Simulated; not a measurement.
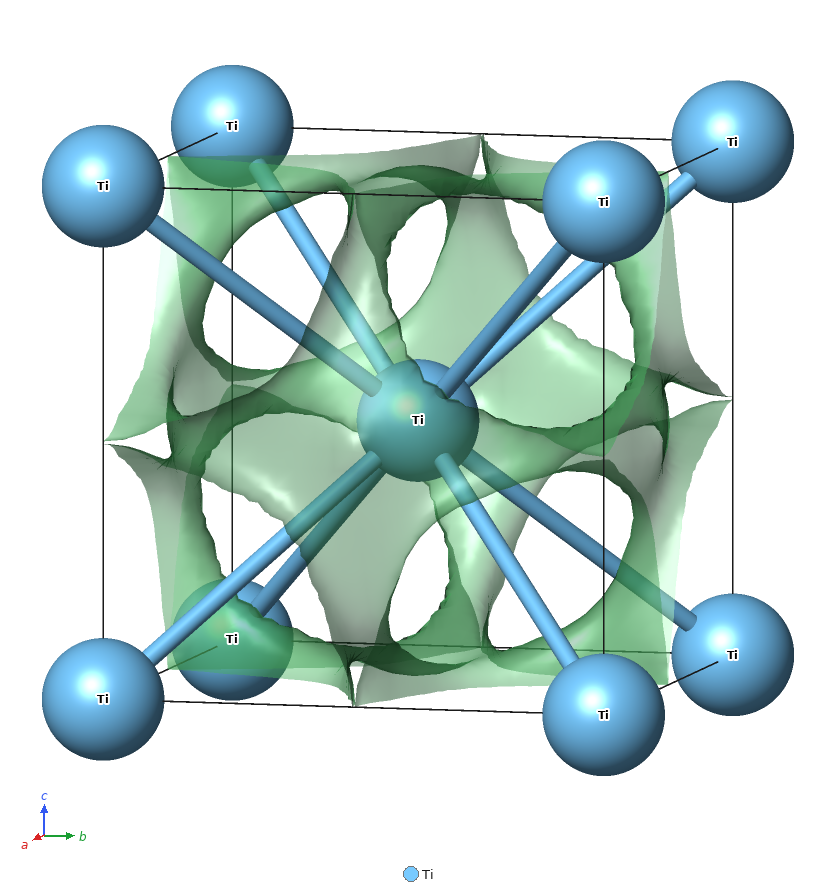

Figure. Ti. Isosurface of the ELF at 0.6 (green), seen slightly off an axis. Core shells and regions of very low density are left out. Sticks mark near contacts.

Space group Im-3m; computed pressure about −9 GPa in this cell.

These are results of Kohn-Sham DFT of a periodic cell, CAM-B3LYP, built-in PAW, not measurements.

Core electrons are frozen (PAW), and the valence fields are smoothed inside the atomic spheres.

**Describe the localisation domains.**

The surface consists of one network that runs through the whole crystal, counted in one cell of 2 atoms. Any copies at cell faces, edges or corners count once. There are no localised bonds or lone pairs at this value.

Values along some short contacts:
Ti–Ti (2.88 Å): the ELF is about 0.15 at the midpoint: no shared electron pair shows on this line.

**Does the calculation make it a metal, or give it a gap?**

It is gapless in this calculation (a metal or semimetal).

Time and hardware: the CAM-B3LYP single point behind this took 11 s (wall time) on 2 threads of AMD EPYC 7B13 (Zen 3), with a peak memory of 0.67 GiB. The host was shared, and the program was a development build.
